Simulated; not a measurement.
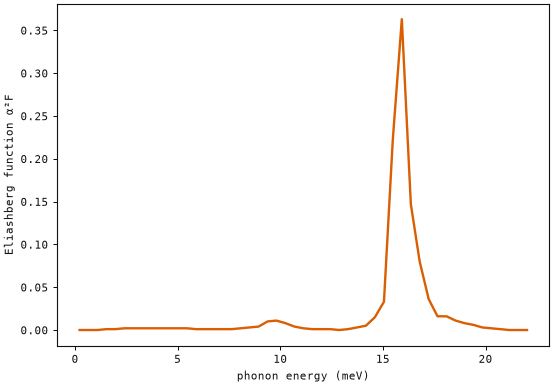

The figure shows the Eliashberg function α²F against phonon energy.

Method: plane-wave density functional theory, PAW datasets, Methfessel-Paxton smearing 0.2 eV: Eliashberg function alpha2F from a displaced supercell, averaged over each step of the axis. Level: PBE, no spin polarisation.

For which of these solids was it computed?
A. NbB₂, P6/mmm (No. 191), 9.3 Å³/atom
B. LaAs, Fm-3m (No. 225), 29.7 Å³/atom
C. LaZn, Pm-3m (No. 221), 26.6 Å³/atom

B, LaAs: Eliashberg function α²F from 0.000 to 0.363. The others give: LaZn, Eliashberg function α²F from 0.000 to 1.042; NbB₂, Eliashberg function α²F from 0.000 to 1.123.

For LaAs, limits of the calculation: no spin-orbit coupling, which matters for these elements; not converged in the fine mesh; small supercell, couplings not converged in it.

For LaZn, limits of the calculation: no spin-orbit coupling, which matters for these elements; not converged in the fine mesh; small supercell, couplings not converged in it.

For NbB₂, limits of the calculation: not converged in the fine mesh; small supercell, couplings not converged in it.

Run times: 3 timed runs behind this (PBE phonon) took 21 s to 5 min of wall time each, on 8 threads of various AMD EPYC and Arm Neoverse processors. Launch command: `dft run input.yaml --threads 8 --pin off --max-ram 15360MiB --backend cpu --events-out ev --progress --plain --runs-dir out`. The hosts were shared, and the program was a development build.
